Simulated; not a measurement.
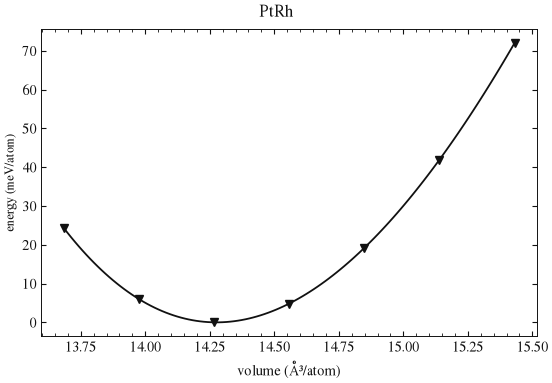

The figure shows the energy against volume for PtRh, space group R-3m (No. 166).

Structure:
```
Pt Rh
1.0
     1.37026    0.79112    4.47624
    -1.37026    0.79112    4.47624
     0.00000   -1.58224    4.47624
Pt Rh
1 1
Direct
  0.00000 0.00000 0.00000
  0.50000 0.50000 0.50000
```

Method: all-electron LAPW DFT, no spin polarisation; energies at scaled volumes of the given cell, shape and fractions fixed, counted from the fit's minimum, third-order Birch-Murnaghan fit. Level: PBEsol.

k mesh 11×11×11; occupations Fermi–Dirac; smearing width 0.05 eV; potentials all electron LAPW, scalar relativistic; program settings basis error eV/atom 0.001.

What equilibrium volume and bulk modulus follow from the curve?

Answer. A third-order Birch–Murnaghan fit gives V0 = 14.28 Å³/atom, B0 = 291 GPa and B′ = 5.3.

Note: spin-orbit coupling left out, heavy elements; shape and atomic fractions are frozen while scaling, which makes layered, chain and framework solids too stiff.

The computed values:

```tsv
volume (Å³/atom)	energy (meV/atom)
13.68	24.36
13.97	6.02
14.27	0.01
14.56	4.83
14.85	19.18
15.14	41.90
15.43	71.97
```

Cost: the PBEsol equation of state behind this (2 atoms in its input) took 6.5 min on one thread of AMD EPYC 7R43 (Zen 3). The host was shared, and the program was a development build.
